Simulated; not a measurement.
System: Al (slab).

Input

```
crystal:
  lattice:
    - [17.0366954437, 0.0, 0.0]
    - [-1.4197246203, 2.4590351751, 0.0]
    - [0.0, 0.0, 21.2736023867]
  atoms:
    - { symbol: Al, position: [0.0, 0.0, 0.0705099199] }
    - { symbol: Al, position: [0.0555555556, 0.6666666667, 0.1794900801] }
    - { symbol: Al, position: [0.1111111111, 0.3333333333, 0.2884702403] }
    - { symbol: Al, position: [0.1666666667, 0.0, 0.0705099199] }
    - { symbol: Al, position: [0.2222222222, 0.6666666667, 0.1794900801] }
    - { symbol: Al, position: [0.2777777778, 0.3333333333, 0.2884702403] }
    - { symbol: Al, position: [0.3333333333, 0.0, 0.0705099199] }
    - { symbol: Al, position: [0.3888888889, 0.6666666667, 0.1794900801] }
    - { symbol: Al, position: [0.4444444444, 0.3333333333, 0.2884702403] }
    - { symbol: Al, position: [0.5, 1.0, 0.0705099199] }
    - { symbol: Al, position: [0.5555555556, 0.6666666667, 0.1794900801] }
    - { symbol: Al, position: [0.6111111111, 0.3333333333, 0.2884702403] }
    - { symbol: Al, position: [0.6666666667, 0.0, 0.0705099199] }
    - { symbol: Al, position: [0.7222222222, 0.6666666667, 0.1794900801] }
    - { symbol: Al, position: [0.7777777778, 0.3333333333, 0.2884702403] }
    - { symbol: Al, position: [0.8333333333, 1.0, 0.0705099199] }
    - { symbol: Al, position: [0.8888888889, 0.6666666667, 0.1794900801] }
    - { symbol: Al, position: [0.9444444444, 0.3333333333, 0.2884702403] }
    - { symbol: Al, position: [1.0, 1.0, 0.3974504006] }
    - { symbol: Al, position: [0.1666666667, 1.0, 0.3974504006] }
    - { symbol: Al, position: [0.3333333333, 1.0, 0.3974504006] }
    - { symbol: Al, position: [0.5, 1.0, 0.3974504006] }
    - { symbol: Al, position: [0.6666666667, 1.0, 0.3974504006] }
    - { symbol: Al, position: [0.8333333333, 1.0, 0.3974504006] }
basis:
  ecutwfc: 420
kpoints:
  mp_grid: { grid: [2, 12, 1] }
hamiltonian:
  xc: pbesol
scf:
  occupations: { method: gaussian, width: 0.1 }
output:
  forces: true
  eigenvalues: true
  populations: true
  write_density: true
  write_potential: true
  elf: true
  volumetric_format: npy
relax:
  adjacent_minimum: "off"
  f_tol: 0.02
  max_steps: 45
  constraints: [{ sites: [0, 1, 3, 4, 6, 7, 9, 10, 12, 13, 15, 16] }]
efield:
  axis: 3
  dipole_correction: true
  ramp_width: 0.04
```

Command:

```sh
dft run input.yaml --threads 4 --pin off --max-ram 11264MiB --backend cpu --events-out ev --progress --plain --runs-dir out
```

The fields are those of the relaxed geometry.

Method: DFT PBEsol, scalar-relativistic, plane waves, PAW.

What can the converged valence pseudo-density and electron localisation function tell about the bonding?

Answer. Al–Al (2.84 Å): the density is about 0.21 e/Å³ at the midpoint; the ELF peaks at about 0.70 between the atoms.

Does the calculation make it a metal, or give it a gap?

Answer. It has no gap at the Fermi level in this calculation.

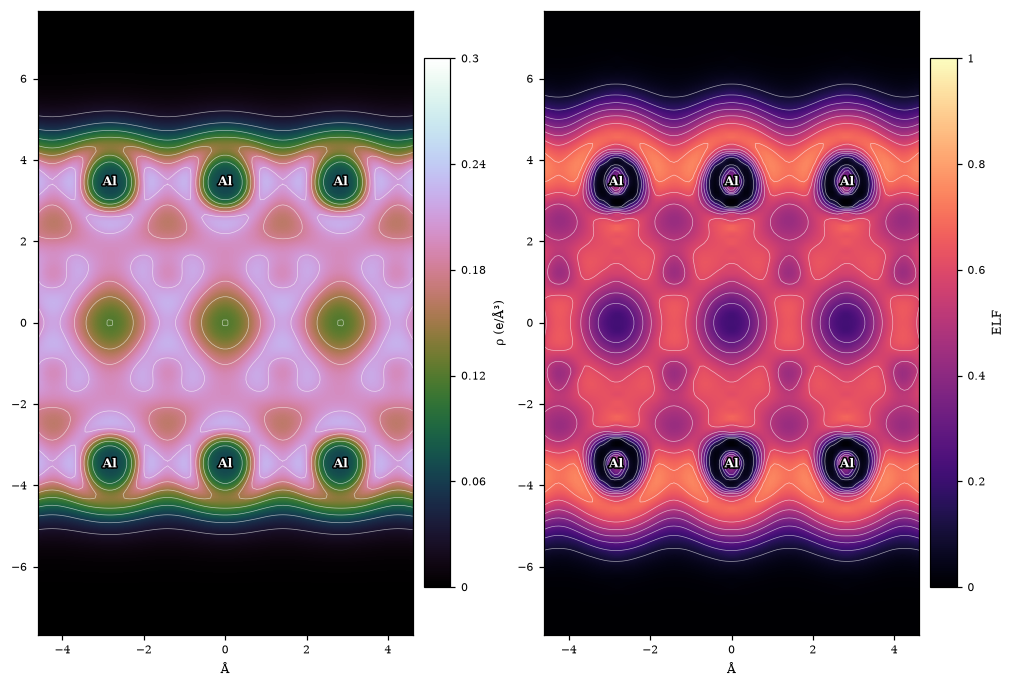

Computed valence pseudo-density and electron localisation function on the (100) plane of the calculation cell, a cut from vacuum to vacuum, in this order. Atoms just off the plane (Al, 0.8 Å away) can leave unmarked features too.

The density is the valence pseudo-density of a PAW calculation; it isn't the true density close to the nuclei.

A run of the PBEsol relaxation behind this (24 atoms in its input) took 34 s of wall time on 4 threads of Intel Xeon 6975P-C (Granite Rapids), with a peak memory of 1.6 GiB. The host was shared, and the program was a development build.
